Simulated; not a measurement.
System: SrBr$_{2}$.

Input

```
crystal:
  lattice:
    - [7.02169246, 0.0, 0.0]
    - [0.0, 7.02169246, 0.0]
    - [0.0, 0.0, 4.6265142682]
  atoms:
    - { symbol: Sr, position: [0.0, 0.0, 0.0] }
    - { symbol: Sr, position: [0.5, 0.5, 0.5] }
    - { symbol: Br, position: [0.3041840008, 0.3041840008, 0.0] }
    - { symbol: Br, position: [0.6958159992, 0.6958159992, 0.0] }
    - { symbol: Br, position: [0.1958159992, 0.8041840008, 0.5] }
    - { symbol: Br, position: [0.8041840008, 0.1958159992, 0.5] }
kpoints:
  mp_grid: { grid: [4, 4, 6] }
hamiltonian:
  xc: r2scan
  dispersion: rvv10
scf:
  occupations: { method: fermi_dirac, width: 0.03 }
relax:
  f_tol: 0.01
  cell: {}
  max_steps: 120
output:
  write_density: true
  write_potential: true
  elf: true
  volumetric_format: npy
```

Run with:

```sh
dft run input.yaml --threads 2 --pin off --max-ram 2211MiB --backend cpu --events-out ev --progress --plain --runs-dir out
```

Below, planes, directions and counts refer to the conventional cell (a = 7.05 Å, b = 7.05 Å, c = 4.64 Å, α = 90.00°, β = 90.00°, γ = 90.00°).

The fields are those of the run's last geometry, not of the input's.

Space group P4₂/mnm; a structure from a database of computed crystals, not necessarily the ambient phase; started from the database structure prototype, which need not be the ambient phase.

All numbers below come from an electronic-structure code, DFT, r2SCAN+rVV10, plane waves, PAW.

### What can the converged valence pseudo-density and electron localisation function tell about the bonding?

Sr–Br (3.02 Å): the density is about 0.17 e/Å³ at the midpoint; the ELF is about 0.20 at the midpoint; a closed-shell, largely ionic contact.

### Metal or insulator at this level of theory?

It is gapped, with a Kohn–Sham gap of 5.1 eV on the k-point mesh, an upper bound to the gap of this method.

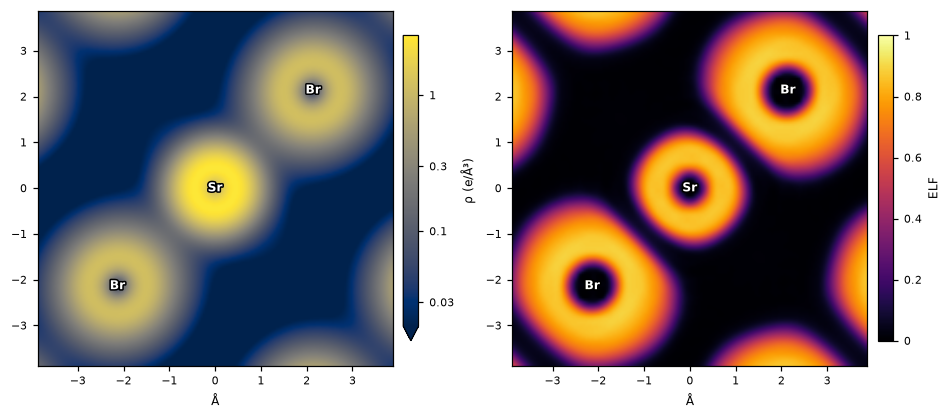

Computed valence pseudo-density and electron localisation function on the (001) plane of the conventional cell, in this order. 

The density is the valence pseudo-density of a PAW calculation; it isn't the true density close to the nuclei.

The r2SCAN+rVV10 relaxation behind this (6 atoms in its input) needed 61 s of wall time on 2 threads of Arm Neoverse V1, with a peak memory of 1.2 GiB. The host was shared with other jobs. The program was a development build.
